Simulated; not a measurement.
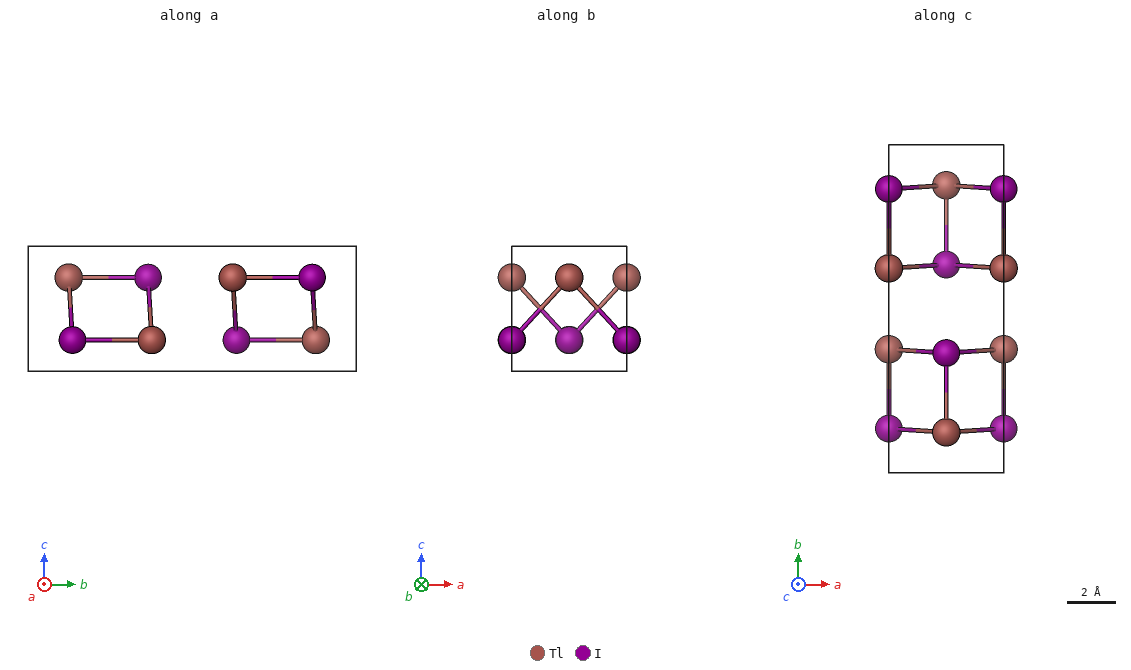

Ball-and-stick representation of a periodic structure, projected along the a axis, along the b axis and along the c axis. One conventional unit cell is framed, with atoms on its boundary repeated.

The box has a = 4.82 Å, b = 13.78 Å, c = 5.25 Å, α = 90.00°, β = 90.00°, γ = 90.00°.

### Formula?

TlI. The cell holds 4 Tl, 4 I, counting shared atoms by their share.

### What are the crystal system and the lattice centring?

Base-centred orthorhombic.

### Does the bonding give isolated units, chains, sheets or a framework?

The contacts within bonding distance build TlI layers parallel to (010).

The model was built from a structure based on an entry of the Crystallography Open Database. It was relaxed at fixed volume with the program, DFT PBE, spin-orbit coupling, plane waves, PAW.

Run time: the PBE fixed-volume relaxation with spin-orbit coupling behind this (4 atoms in its input) took 87 s of wall time on 4 threads of Intel Xeon Platinum 8259CL (Skylake/Cascade Lake), with a peak memory of 1.5 GiB. The host was shared, and the program was a development build.
